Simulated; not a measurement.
System: Ti₃C₂, space group P6_3/mmc (No. 194).

The given structure:
```
CELL_PARAMETERS angstrom
3.06405 0.00000 0.00000
-1.53202 2.65354 0.00000
0.00000 0.00000 15.11852
ATOMIC_POSITIONS crystal
Ti 0.33333 0.66667 0.84420
Ti 0.66667 0.33333 0.34420
Ti 0.66667 0.33333 0.15580
Ti 0.33333 0.66667 0.65580
Ti 0.00000 0.00000 0.00000
Ti 0.00000 0.00000 0.50000
C 0.66667 0.33333 0.91416
C 0.33333 0.66667 0.41416
C 0.66667 0.33333 0.58584
C 0.33333 0.66667 0.08584
```

How it was computed, with an electronic-structure code: one atom of a crystal moved along a line, all else fixed, by plane-wave density functional theory with PAW datasets, free energies less that of the undisturbed cell; scalar-relativistic. Level: r2SCAN, no spin polarisation.

- wave cutoff: 500 eV
- k mesh: 12×12×4
- occupations: Gaussian
- smearing width: 0.15 eV
- k shift: (0, 0, 0) (mesh steps)
- start: relaxed
- moved atom: 1
- direction: (0, 0, 1) (Cartesian unit vector)

Describe the result: the energy change and force along the direction (sum over moved atoms) against displacement. The displacement takes the values −0.6, −0.4, −0.2, 0.0, 0.2, 0.4, 0.6 Å.

The energy rises on both sides of the starting structure, which is therefore the lowest of these points. The energy change is 2.40 eV/cell at displacement −0.6 Å and 3.34 eV/cell at 0.6 Å; the lowest computed point is at displacement 0.0 Å (0.00 eV/cell), in a single well. The force along the direction (sum over moved atoms) falls from 6.9 eV/Å at displacement −0.6 Å to −10.4 eV/Å at 0.6 Å, and changes sign near 0.0 Å. The harmonic force constant k (E = k x²/2 near the start) is 17.8 eV/Å².

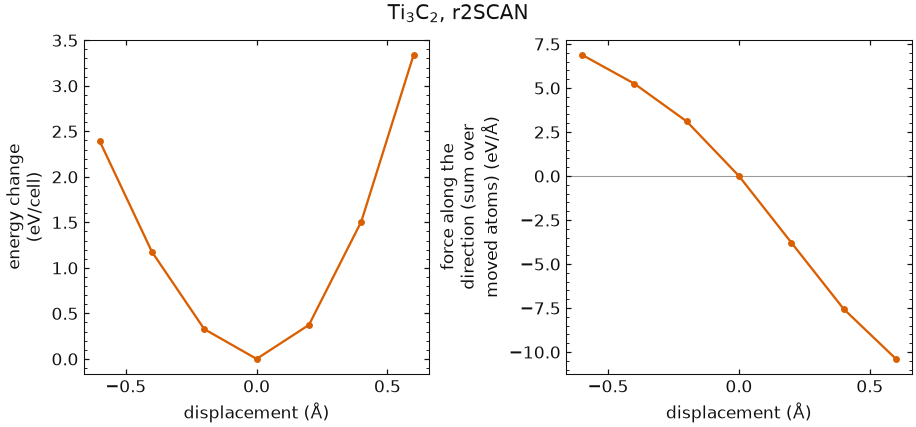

Run times: 7 of the runs behind this (r2SCAN single point; inputs of 10 atoms) needed 20 to 23 s of wall time each (median 21 s), on 2 threads of AMD EPYC 7R43 (Zen 3) or Intel Xeon 6975P-C (Granite Rapids). Launch command: `dft run input.yaml --threads 2 --pin off --max-ram 5120MiB --backend cpu --events-out ev --progress --plain --runs-dir out`. The hosts were shared, and the program was a development build.
